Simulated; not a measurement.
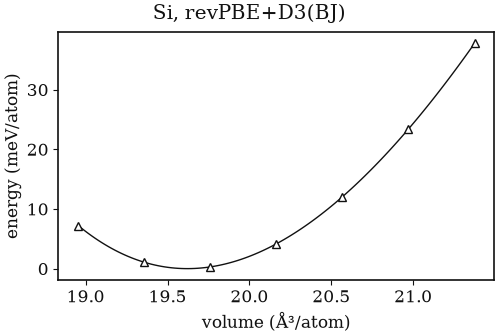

Plotted: energy against volume for Si, space group Fd-3m (No. 227).

The given structure:
```xyz
2
Lattice="0.0000 2.7219 2.7219 2.7219 0.0000 2.7219 2.7219 2.7219 0.0000" Properties=species:S:1:pos:R:3 pbc="T T T"
Si    2.7219    2.7219    2.7219
Si    4.0828    4.0828    4.0828
```

Computed with an electronic-structure code: plane-wave DFT, no spin polarisation; energies at scaled volumes of the given cell, shape and fractions fixed, counted from the fit's minimum, third-order Birch-Murnaghan fit. Level: revPBE with D3(BJ).

```json
{"setting": "k mesh", "value": "8×8×8"}
{"setting": "occupations", "value": "Fermi–Dirac"}
{"setting": "smearing width", "value": "0.05 eV"}
{"setting": "potentials", "value": "built-in PAW"}
{"setting": "wave cutoff", "value": "420 eV"}
{"setting": "density cutoff", "value": "1680 eV"}
```

This calculation gives: equilibrium volume 19.62 Å³/atom and bulk modulus 94.3 GPa.

Now the level changes from revPBE with D3(BJ) to PBE with D3(BJ). Predict the effect.

The equilibrium volume rises from 19.62 to 19.92 Å³/atom (+1.5 %) and the bulk modulus falls from 94.3 to 91.5 GPa (−3.0 %).

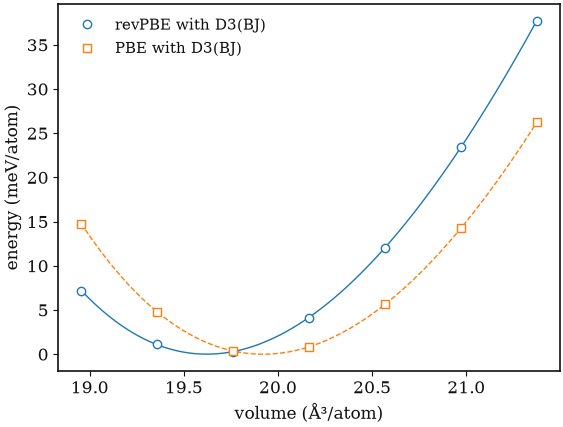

The two results together.

For revPBE with D3(BJ), limits of the calculation: the functional was run on potentials made for another functional.

V0 and the bulk modulus come from third-order Birch–Murnaghan fits.

Wall time of the runs with 2 atoms in the input: PBE+D3(BJ) single point (7 runs), 0.43 to 0.58 s each; revPBE+D3(BJ) single point (7 runs), 0.48 to 0.62 s each; PBE+D3(BJ) equation of state, 3.4 s; revPBE+D3(BJ) equation of state, 4 s. They ran on 2 threads of Arm Neoverse V1. The times give a sense of scale, and aren't a controlled comparison. The hosts were shared, and the program was a development build.
